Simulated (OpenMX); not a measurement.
## CaSi2: 7 runs along one coordinate

System: CaSi2 (R-3m, 3 atoms in the cell).
Method: Kohn-Sham DFT of a periodic cell, PBE, OpenMX 2013 PBE set, no spin polarisation (OpenMX 3.8.5).

The 7 runs differ only in the geometry, by an even scaling of the cell at fixed fractional positions. The structure derives from a Materials Project entry.

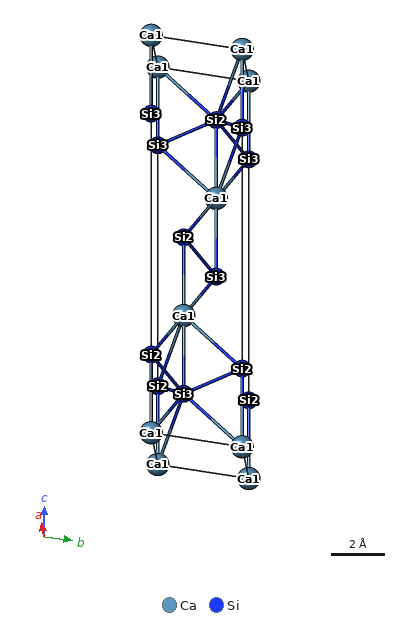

Figure 1. The structure of run 4 (ball-and-stick view of the cell 3 times as large as that of the calculation, set on its symmetry axes, seen at an oblique angle; atoms are numbered from 1 in the order of the input).

**Input of run 4**
```
System.CurrrentDirectory             ./
System.Name                          CaSi2
DATA.PATH                            ./DFT_DATA13
level.of.stdout                      1
level.of.fileout                     1
Species.Number                       2
<Definition.of.Atomic.Species
  Ca  Ca9.0-s3p2d1           Ca_PBE13
  Si  Si7.0-s2p2d1           Si_PBE13
Definition.of.Atomic.Species>

Atoms.Number                         3
Atoms.SpeciesAndCoordinates.Unit     FRAC
<Atoms.SpeciesAndCoordinates
    1  Ca    0.0000000000    0.0000000000    0.0000000000   5.000  5.000
    2  Si    0.1968395500    0.1968395500    0.1968395500   2.000  2.000
    3  Si    0.8031604500    0.8031604500    0.8031604500   2.000  2.000
Atoms.SpeciesAndCoordinates>

Atoms.UnitVectors.Unit               Ang
<Atoms.UnitVectors
     1.9191307342    1.1080106460    5.2785132902
    -1.9191307342    1.1080106460    5.2785132902
     0.0000000000   -2.2160212920    5.2785132902
Atoms.UnitVectors>

scf.XcType                           GGA-PBE
scf.SpinPolarization                 off
scf.ElectronicTemperature            580.226
scf.energycutoff                     300.0
scf.maxIter                          100
scf.EigenvalueSolver                 band
scf.Kgrid                            9 9 9
scf.Mixing.Type                      rmm-diisk
scf.Init.Mixing.Weight               0.05
scf.Min.Mixing.Weight                0.001
scf.Max.Mixing.Weight                0.3
scf.Mixing.History                   25
scf.Mixing.StartPulay                8
scf.criterion                        1.0e-8
scf.stress.tensor                    on
MD.Type                              nomd
```

Command:
```bash
openmx CaSi2.dat -nt 1 > CaSi2.std
```

Lattice vectors (Å) and fractional positions of run 4:
```
   1.919131    1.108011    5.278513
  -1.919131    1.108011    5.278513
   0.000000   -2.216021    5.278513
Ca  0.000000  0.000000  0.000000
Si  0.196840  0.196840  0.196840
Si  0.803160  0.803160  0.803160
```

Run 5 has the same physical settings and fractional positions; its lattice vectors (Å) are:
```
   1.931841    1.115349    5.313471
  -1.931841    1.115349    5.313471
   0.000000   -2.230697    5.313471
```

**Results, with one run withheld**

```tsv
run	volume per atom (Å³)	free energy per atom, from the lowest run given (meV)
1	21.102	27.67
2	21.551	13.79
3	22.000	4.74
4	22.449	0.00
5	22.898	?
6	23.347	1.61
7	23.796	7.22
```

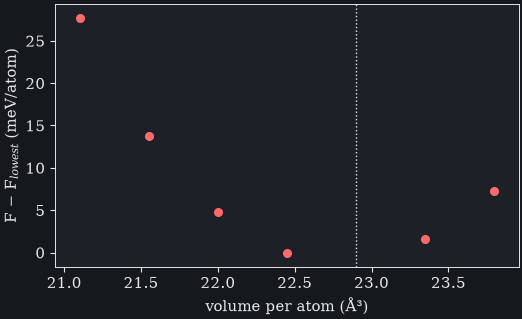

Figure 2. Free energy per atom of the runs given; the dotted line marks run 5.

What should run 5 give?

A cubic polynomial in V^(−2/3) (the Birch–Murnaghan form), fitted to the 6 runs given, misses them by at most 0.01 meV per atom. With x = V^(−2/3) − 0.12607 Å⁻², it reads F = 0.7756 + 2190.7 x + 6.6983e+05 x² + 1.8764e+06 x³ (meV per atom). At run 5 it gives −0.91 meV per atom, and the run itself gives −0.91. The fit has its minimum at 22.785 Å³ per atom, where V d²F/dV² gives 63.9 GPa. Cell shape and fractional positions are held, so this is the stiffness under even scaling; the relaxed bulk modulus wasn't computed.

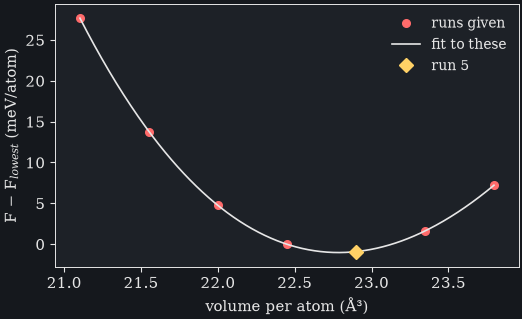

Figure 3. The fit and the withheld run.

**Some lines of the output (run 5)**
```
[...]
  Cell_Volume =    463.562229142969 (Bohr^3)
        Total energy (Hartree) at MD = 1
   kloop=0
   kloop=1
   kloop=364
```

Notes: With a small basis of atomic orbitals these values can differ much from converged plane-wave results.

Cost: 7 timed runs behind this (PBE single point; inputs of 3 atoms) took 56 to 66 s of wall time each (median 60 s), on one thread of Arm Neoverse V2. The hosts were shared with other jobs, which can slow a run.
